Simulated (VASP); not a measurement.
**TbHg: 7 runs along one coordinate**

System: TbHg (Pm-3m, 2 atoms in the cell).
Method: Kohn-Sham DFT of a periodic cell, PBE, VASP PAW PBE potentials, recommended, spin-polarised (VASP 6.6.1).

The 7 runs differ only in the geometry, by an even scaling of the cell at fixed fractional positions. The structure derives from an entry of the Crystallography Open Database.

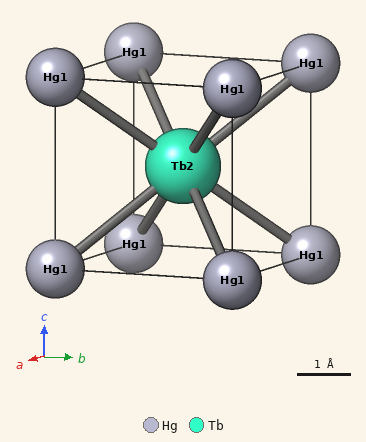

Figure 1. The structure of run 4 (ball-and-stick view of the cell of the calculation, seen slightly off an axis; atoms are numbered from 1 in the order of the input).

**INCAR of run 4**
```
PREC     = Accurate       # precision mode
ENCUT    = 520            # plane-wave cutoff, eV
EDIFF    = 1E-7           # SCF threshold, eV
ISMEAR   = -1             # smearing method
SIGMA    = 0.05           # smearing width, eV
LREAL    = False          # projectors in reciprocal space
LASPH    = True           # aspherical terms in the spheres
NELM     = 150            # most SCF steps
ALGO     = Normal         # electronic algorithm
ISIF     = 2              # what is computed and relaxed
LWAVE    = False          # write WAVECAR
LCHARG   = True           # write CHGCAR
ISPIN    = 2              # spin polarisation
MAGMOM   = 0 6            # initial moments
LORBIT   = 11             # projections on sites
LMAXMIX  = 6              # l up to which the mixer works
GGA      = PE             # functional
LELF     = True           # ELF
LVHAR    = True         
NBANDS   = 26             # bands
```

**KPOINTS of run 4**
```
Automatic mesh
0
Gamma
  7 7 7
```

**POSCAR of run 4**
```
TbHg
1.0
    3.6780000000      0.0000000000      0.0000000000
    0.0000000000      3.6780000000      0.0000000000
    0.0000000000      0.0000000000      3.6780000000
Hg Tb
1 1
Direct
    0.0000000000      0.0000000000      0.0000000000
    0.5000000000      0.5000000000      0.5000000000
```

Command:
```bash
cat potpaw_PBE.64/Hg/POTCAR potpaw_PBE.64/Tb/POTCAR > POTCAR
mpirun -np 1 vasp_std > vasp.out
```

Run 6 has the same physical settings and fractional positions; its lattice vectors (Å) are:
```
   3.726400    0.000000    0.000000
   0.000000    3.726400    0.000000
   0.000000    0.000000    3.726400
```

**Results, with one run withheld**

| run | volume per atom (Å³) | free energy per atom, from the lowest run given (meV) | pressure (GPa) |
| --- | --- | --- | --- |
| 1 | 23.385 | 99.65 | 10.26 |
| 2 | 23.882 | 70.55 | 8.41 |
| 3 | 24.380 | 47.17 | 6.58 |
| 4 | 24.877 | 28.89 | 5.02 |
| 5 | 25.375 | 15.23 | 3.63 |
| 6 | 25.873 | ? | ? |
| 7 | 26.370 | 0.00 | 1.29 |

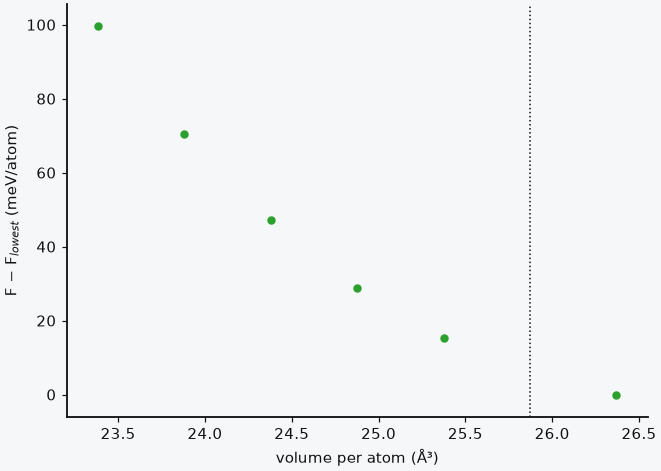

Figure 2. Free energy per atom of the runs given; the dotted line marks run 6.

What should run 6 give?

A cubic polynomial in V^(−2/3) (the Birch–Murnaghan form), fitted to the 6 runs given, misses them by at most 0.02 meV per atom. With x = V^(−2/3) − 0.11797 Å⁻², it reads F = 35.558 + 11195 x + 8.3811e+05 x² + 2.0829e+06 x³ (meV per atom). At run 6 it gives 5.73 meV per atom, and the run itself gives 5.75. The slope of the fit gives a pressure −dF/dV of 2.43 GPa there, and the run prints 2.30 GPa. The two needn't agree exactly: the fit is approximate, and the printed stress carries an error of its own. The fit has no minimum inside this range.

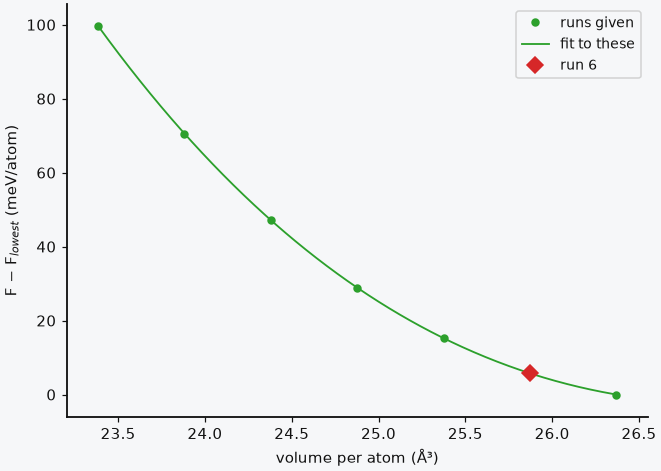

Figure 3. The fit and the withheld run.

**OSZICAR and lines of OUTCAR (run 6)**
```
N       E                     dE             d eps       ncg     rms          rms(c)
DAV:   1     0.201860315902E+03    0.20186E+03   -0.12376E+04  2942   0.569E+03
DAV:   2     0.185987698916E+02   -0.18326E+03   -0.15893E+03  2746   0.473E+02
DAV:   3    -0.617619089148E+01   -0.24775E+02   -0.23743E+02  2892   0.129E+02
DAV:   4    -0.933975043733E+01   -0.31636E+01   -0.31319E+01  4080   0.305E+01
DAV:   5    -0.950608499809E+01   -0.16633E+00   -0.16594E+00  3296   0.860E+00    0.404E+01
DAV:   6    -0.172263767073E+02   -0.77203E+01   -0.40785E+01  2604   0.121E+02    0.146E+02
DAV:   7    -0.111407752555E+02    0.60856E+01   -0.38621E+00  2902   0.476E+01    0.828E+01
[...]
DAV:  16    -0.107740487143E+02    0.31062E-02   -0.11282E-02  3402   0.153E+00    0.291E+00
DAV:  17    -0.107749498760E+02   -0.90116E-03   -0.69678E-04  3554   0.334E-01    0.169E+00
DAV:  18    -0.107757966898E+02   -0.84681E-03   -0.13379E-03  3236   0.552E-01    0.759E-01
DAV:  19    -0.107756833076E+02    0.11338E-03   -0.49495E-04  3204   0.363E-01    0.454E-01
DAV:  20    -0.107757558629E+02   -0.72555E-04   -0.67037E-05  3316   0.198E-01    0.203E-01
DAV:  21    -0.107757588846E+02   -0.30217E-05   -0.16460E-05  3484   0.625E-02    0.147E-01
DAV:  22    -0.107757605178E+02   -0.16332E-05   -0.27028E-06  3646   0.224E-02    0.680E-02
DAV:  23    -0.107757614078E+02   -0.89001E-06   -0.80089E-07  3064   0.246E-02    0.373E-02
DAV:  24    -0.107757614048E+02    0.29413E-08   -0.95757E-08  1676   0.812E-03
   1 F= -.10775761E+02 E0= -.10745958E+02  d E =-.596063E-01  mag=     5.9457
[... from OUTCAR:]
  free energy    TOTEN  =       -10.77576140 eV
  energy without entropy =      -10.71615507  energy(sigma->0) =      -10.74595824
 E-fermi :   3.6033     XC(G=0): -10.7733     alpha+bet : -8.9198
  free  energy   TOTEN  =       -10.7757614048 eV
  energy  without entropy=      -10.7161550680  energy(sigma->0) =      -10.74595824
```

Notes: Spin–orbit coupling is left out, which matters for Hg.

Wall time of the runs with 2 atoms in the input: PBE single point, 61 s; PBE equation of state (6 runs), 47 s to 3.9 min each. They ran on one MPI rank of AMD EPYC 9R45 (Zen 5). This isn't a like-for-like benchmark. The hosts were shared with other jobs.
